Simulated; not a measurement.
**LaAlH6: density, localisation and related maps**

The calculation's input:

```
crystal:
  lattice:
    - [0.0, -5.0e-09, 6.2518128107]
    - [-6.4412111074, 0.0, 0.0]
    - [3.2206055537, -5.5782524502, -4.4e-09]
  atoms:
    - { symbol: Al, position: [0.0, 1.0, 0.0] }
    - { symbol: Al, position: [0.3333333333, 0.3333333333, 0.6666666667] }
    - { symbol: Al, position: [0.6666666667, 0.6666666667, 0.3333333333] }
    - { symbol: H, position: [0.5120230627, 0.5713729206, 0.7856864603] }
    - { symbol: H, position: [0.845356396, 0.904706254, 0.452353127] }
    - { symbol: H, position: [0.1786897294, 0.2380395873, 0.1190197937] }
    - { symbol: H, position: [0.5120230627, 0.2143135397, 0.7856864603] }
    - { symbol: H, position: [0.845356396, 0.547646873, 0.452353127] }
    - { symbol: H, position: [0.1786897294, 0.8809802063, 0.1190197937] }
    - { symbol: H, position: [0.5120230627, 0.2143135397, 0.4286270794] }
    - { symbol: H, position: [0.845356396, 0.547646873, 0.095293746] }
    - { symbol: H, position: [0.1786897294, 0.8809802063, 0.7619604127] }
    - { symbol: H, position: [0.4879769373, 0.4286270794, 0.2143135397] }
    - { symbol: H, position: [0.8213102706, 0.7619604127, 0.8809802063] }
    - { symbol: H, position: [0.154643604, 0.095293746, 0.547646873] }
    - { symbol: H, position: [0.4879769373, 0.7856864603, 0.2143135397] }
    - { symbol: H, position: [0.8213102706, 0.1190197937, 0.8809802063] }
    - { symbol: H, position: [0.154643604, 0.452353127, 0.547646873] }
    - { symbol: H, position: [0.4879769373, 0.7856864603, 0.5713729206] }
    - { symbol: H, position: [0.8213102706, 0.1190197937, 0.2380395873] }
    - { symbol: H, position: [0.154643604, 0.452353127, 0.904706254] }
    - { symbol: La, position: [0.5, 0.0, 0.0] }
    - { symbol: La, position: [0.8333333333, 0.3333333333, 0.6666666667] }
    - { symbol: La, position: [0.1666666667, 0.6666666667, 0.3333333333] }
basis:
  ecutwfc: 420
  xc_grid: 2
kpoints:
  mp_grid: { grid: [2, 2, 2], shift: [0.0, 0.0, 0.0] }
hamiltonian:
  xc: pbesol
scf:
  occupations: { method: gaussian, width: 0.02 }
output:
  forces: true
  stress: true
  eigenvalues: true
  write_density: true
  write_potential: true
  elf: true
  volumetric_format: npy
```

Command:

```sh
dft run input.yaml --threads 8 --pin off --max-ram 14336MiB --backend cpu --events-out ev --progress --plain --runs-dir out
```

Below, planes, directions and counts refer to the conventional cell (a = 6.44 Å, b = 6.44 Å, c = 6.25 Å, α = 90.00°, β = 90.00°, γ = 120.00°).

Space group R-3m; a structure from a database of computed crystals, not necessarily the ambient phase.

All numbers below come from DFT PBEsol, scalar-relativistic, plane waves, PAW.

In a PAW calculation such maps are meaningful between the atoms, not at the nuclei.

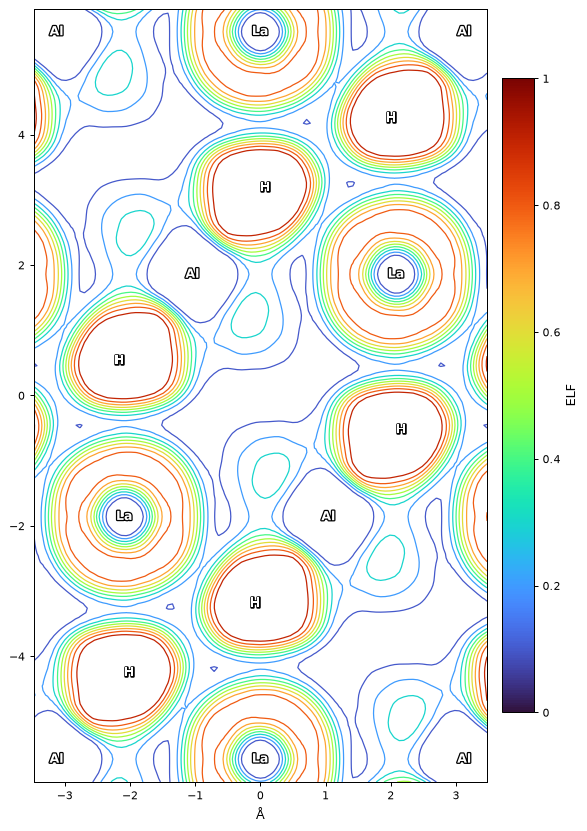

Figure 1. Electron localisation function on the (110) plane of the conventional cell.

**What does the map show?**

The plane passes through Al, H and La nuclei.
Al–H (1.74 Å): the ELF climbs to about 1 towards the hydrogen.
La–H (2.39 Å): the ELF climbs to about 1 towards the hydrogen; an ionic contact to a hydride ion.
The features right at La lie inside the PAW spheres, where the map follows smoothed inner orbitals and isn't to be read closely.

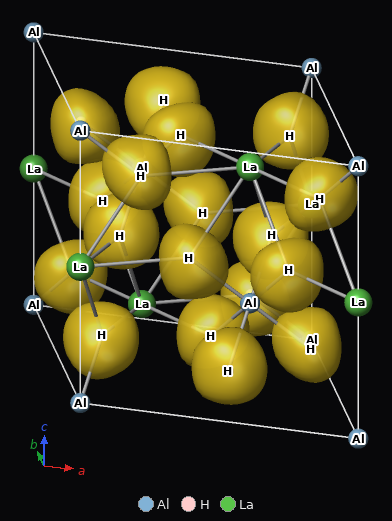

Figure 2. Isosurface of the electron localisation function at 0.75 (yellow), seen at an oblique angle. Only the valence region is drawn (cores and ρ < 0.01 e/Å³ removed). Sticks mark near contacts.

**Identify the bonds, lone pairs and shells in this picture.**

The surface consists of 18 regions around hydrogen nuclei, counted in one cell of 24 atoms. Regions shared between cells count once.

**Does the calculation give a band gap?**

It is gapped, with a Kohn–Sham gap of 2.3 eV on the k-point mesh (the band edges may lie off the mesh, which would make the gap smaller).

The PBEsol single point behind this (24 atoms in its input) took 0.89 s of wall time on 8 threads of Arm Neoverse V1, with a peak memory of 0.57 GiB. The host was shared with other jobs. The program was a development build.
